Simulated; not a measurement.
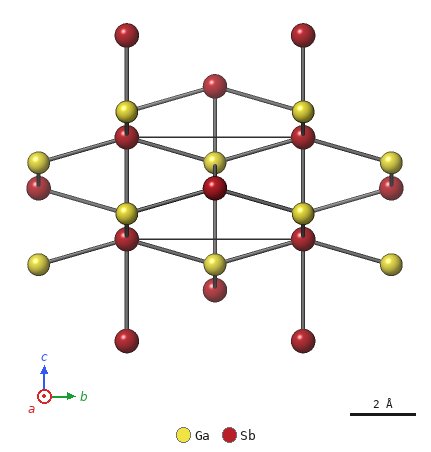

Solid GaSb (set up in I-4m2), before the relaxation. Style: ball-and-stick. Shown: the conventional cell (2 times the calculation's cell), along the a axis. Lengths and directions refer to the drawn axes.

Theory: DFT PBE, scalar-relativistic, plane waves, PAW.

Input
```yaml
crystal:
  lattice:
    - [-2.75343394, 2.75343394, 1.59070694]
    - [2.75343394, -2.75343394, 1.59070694]
    - [2.75343394, 2.75343394, -1.59070694]
  atoms:
    - { symbol: Ga, position: [0.75, 0.25, 0.5] }
    - { symbol: Sb, position: [0.0, 0.0, 0.0] }
basis:
  ecutwfc: 420
kpoints:
  mp_grid: { grid: [20, 20, 20] }
hamiltonian:
  xc: pbe
scf:
  occupations: { method: gaussian, width: 0.1 }
output:
  forces: true
  stress: true
  eigenvalues: true
  write_density: true
  write_potential: true
  elf: true
  volumetric_format: npy
relax:
  adjacent_minimum: "off"
  f_tol: 0.01
  max_steps: 80
  cell: { stress_tol: 0.05 }
```

Launched with:
```bash
dft run input.yaml --threads 1 --pin off --max-ram 2560MiB --backend cpu --events-out ev --progress --plain --runs-dir out
```

Q: Where does the relaxation end?

A: After 3 accepted moves (4 points after the start) the energy has fallen by 0.8 meV per atom. All forces vanish by symmetry, so only the cell relaxes. The pressure goes from 0.20 to 0.00 GPa. The SCF was repeated once at an unchanged geometry on a basis and grid sized afresh for the cell, which shifted the energy by less than 0.05 meV per atom at most. The atoms keep their places relative to the cell (all moves are under 0.005 Å). The drawn cell changes as follows: a = b 5.507 → 5.539 Å (+0.6 %), c 3.181 → 3.152 Å (−0.9 %); the volume changes by +0.2 %. Some distances before and after: Sb2–Sb2 3.181 → 3.152 Å, Ga1–Sb2 2.866 → 2.879 Å. The space group stays I-4m2 (No. 119).

The end point in the same view:

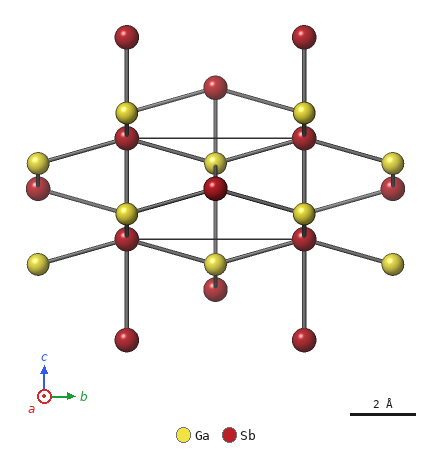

Timing: the PBE cell relaxation behind this (2 atoms in its input) took 12 min of wall time on one thread of Intel Xeon at 2.7 GHz, with a peak memory of 0.9 GiB. The host was shared with other jobs. The program was a development build.
